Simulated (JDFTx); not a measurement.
# A series of single points on ScAs

System: ScAs (Fm-3m, 2 atoms in the cell).
Method: Kohn-Sham DFT of a periodic cell, PBE, PseudoDojo-SR-PBE-0.5-standard, no spin polarisation (JDFTx 1.7.0 (patched build)).

The 7 runs differ only in the geometry, by an even scaling of the cell at fixed fractional positions. The structure derives from an entry of the Crystallography Open Database.

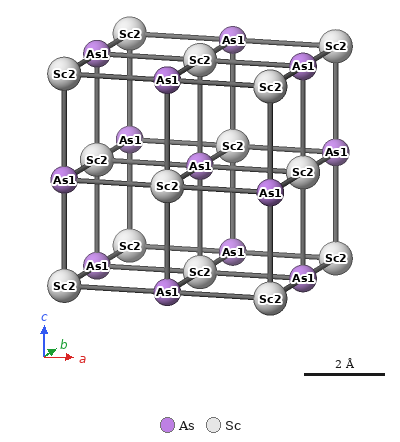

Figure 1. The structure of run 4 (ball-and-stick view of the cell 4 times as large as that of the calculation, set on its symmetry axes, seen slightly off an axis; atoms are numbered from 1 in the order of the input).

### Input of run 4
```
lattice \
    0.0000000000     5.1627317725     5.1627317725 \
    5.1627317725     0.0000000000     5.1627317725 \
    5.1627317725     5.1627317725     0.0000000000
coords-type Lattice
ion As     0.5000000000     0.5000000000     0.5000000000 1
ion Sc     0.0000000000     0.0000000000     0.0000000000 1

ion-species pseudo/As.upf
ion-species pseudo/Sc.upf
elec-cutoff 42
elec-ex-corr gga-PBE
kpoint-folding 8 8 8
elec-smearing Fermi 0.0018374661
elec-n-bands 19
electronic-SCF nIterations 100 energyDiffThreshold 1e-08
electronic-minimize nIterations 30 energyDiffThreshold 1e-7
forces-output-coords Cartesian

dump-name run.$VAR
dump End Ecomponents EigStats BandEigs Kpoints Forces Stress
```

Command:
```bash
jdftx -c 1 -i ScAs.in -o ScAs.out
```

Lattice vectors (Å) and fractional positions of run 4:
```
   0.000000    2.732000    2.732000
   2.732000    0.000000    2.732000
   2.732000    2.732000    0.000000
As  0.500000  0.500000  0.500000
Sc  0.000000  0.000000  0.000000
```

Run 5 differs from it as follows:
```diff
-    0.0000000000     5.1627317725     5.1627317725 \
-    5.1627317725     0.0000000000     5.1627317725 \
-    5.1627317725     5.1627317725     0.0000000000
+    0.0000000000     5.1969230455     5.1969230455 \
+    5.1969230455     0.0000000000     5.1969230455 \
+    5.1969230455     5.1969230455     0.0000000000
```

### Results, with one run withheld

```tsv
run	volume per atom (Å³)	free energy per atom, from the lowest run given (meV)	pressure (GPa)
1	19.168	30.44	7.26
2	19.576	14.93	4.97
3	19.983	4.94	2.90
4	20.391	0.00	1.02
5	20.799	?	?
6	21.207	3.41	−2.25
7	21.615	10.96	−3.64
```

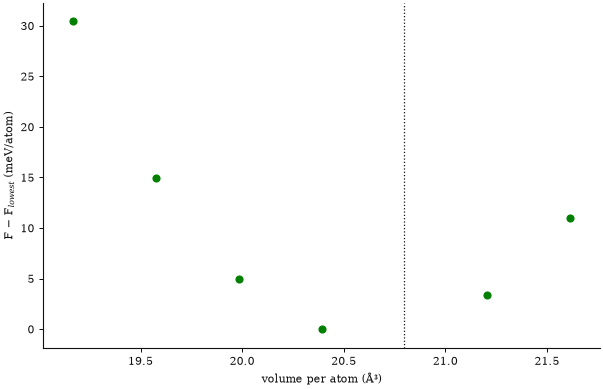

Figure 2. Free energy per atom of the runs given; the dotted line marks run 5.

Estimate the energy of run 5 from the others.

A cubic polynomial in V^(−2/3) (the Birch–Murnaghan form), fitted to the 6 runs given, misses them by at most 0.02 meV per atom. With x = V^(−2/3) − 0.13441 Å⁻², it reads F = 0.75292 + 2053.5 x + 7.0172e+05 x² − 4.0874e+05 x³ (meV per atom). At run 5 it gives −0.38 meV per atom, and the run itself gives −0.38. The slope of the fit gives a pressure −dF/dV of −0.69 GPa there, and the run prints −0.71 GPa. The fit has its minimum at 20.629 Å³ per atom, where V d²F/dV² gives 85.8 GPa: the bulk modulus at this level, since symmetry fixes the shape and the positions.

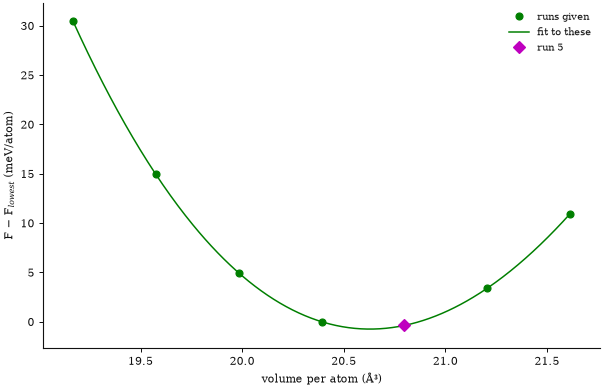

Figure 3. The fit and the withheld run.

### Some lines of the output (run 5)
```
[...]
unit cell volume = 280.717
     Etot =     -142.8179443854185422
        F =     -142.8180356449406361
	HOMO-LUMO gap: +0.007535
	Optical gap  : +0.028282 at state 5 ( [ +0.000000 +0.125000 +0.125000 ] spin 0 )
```

Timing: 7 timed runs behind this (PBE equation of state; inputs of 2 atoms) took 1.8 to 2.2 min of wall time each (median 2 min), on one thread of Arm Neoverse V1. The hosts were shared with other jobs.
